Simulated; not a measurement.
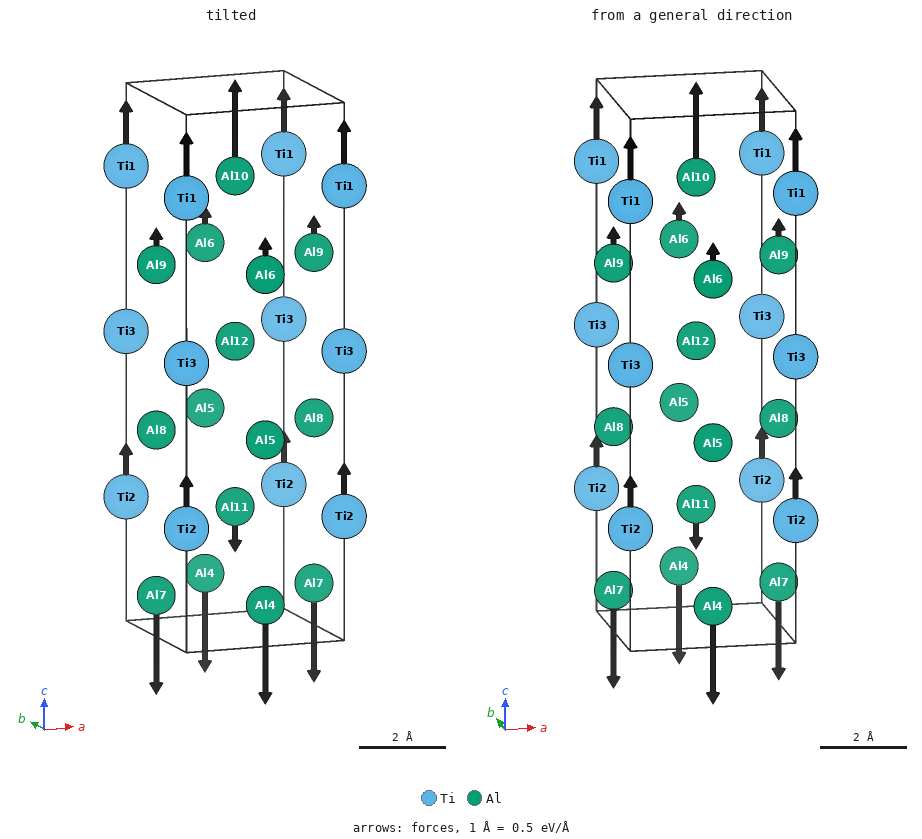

An orthographic spheres-only view of the structure, slightly off an axis and from a general direction. The simulation cell is outlined; an atom on or near a face, edge or corner is repeated at each equivalent position. The arrows are the computed forces on the atoms.

System: TiAl3. Results below were computed with DFT r2SCAN, scalar-relativistic, plane waves, PAW; the settings were an energy cutoff of 500 eV, a 12×12×4 k-point grid, Gaussian smearing of 0.15 eV, no spin polarisation.

Q: Would an optimiser stop at this geometry?

A: No. The atoms still feel forces of up to about 0.98 eV/Å, far above a usual threshold of 0.01 to 0.03 eV/Å.

Its origin is a structure listed in the Materials Project. The cell was then strained or its atoms displaced on purpose. The program was used for an electronic-structure calculation on it.

Timing: the r2SCAN single point behind this (12 atoms in its input) took 63 s of wall time on 2 threads of Intel Xeon Platinum 8259CL (Skylake/Cascade Lake), with a peak memory of 1.2 GiB. The host was shared, and the program was a development build.
